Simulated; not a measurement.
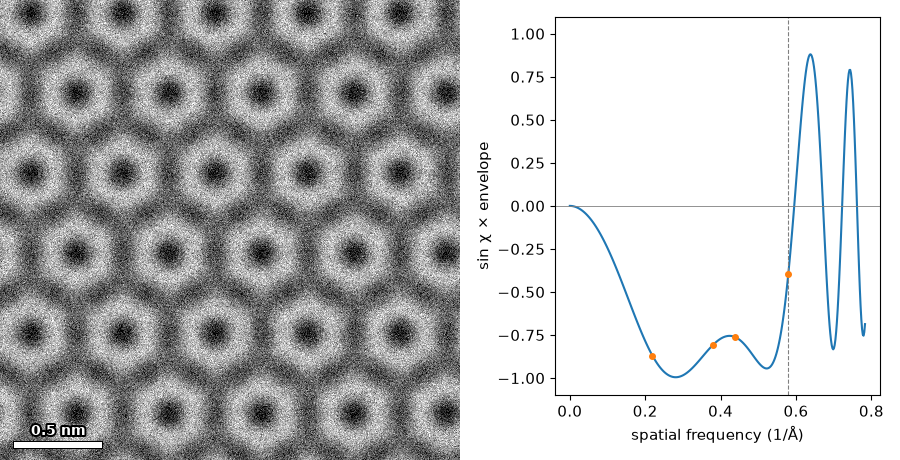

Phase-contrast TEM-like image of ThIr₅ (P6/mmm, No. 191) along [001]. Simulated in the weak-phase-object approximation with neutral-atom potentials: 300 kV, Cs = 0.60 mm, defocus −412 Å (negative is underfocus), defocus spread 20 Å, aperture 0.58 1/Å. Shot noise was added. Atomic positions: coordinates from a relaxation with DFT, PAW plane waves, pbesol.

The plot gives the contrast transfer function, the aperture (dashed) and the crystal's spatial frequencies that carry visible contrast (dots).

Q: Do the atom columns appear dark or bright, and why?

A: Dark. With positive Cs and underfocus sin χ is negative over the pass band, so the strongest columns (Th) come out darker than the background.

Q: What point resolution do these settings give, and which lattice spacings pass?

A: About 1.7 Å (0.66 |Cs|^(1/4) λ^(3/4) with λ = 0.0197 Å). The spacings that carry visible contrast are {100} at 4.56 Å, {110} at 2.64 Å, {200} at 2.28 Å, {210} at 1.73 Å.

Cost: the run behind this (6 atoms in its input) took 33 s of wall time on 2 threads of Intel Xeon 6975P-C (Granite Rapids). The host was shared, so the time is rough. The program was a development build.
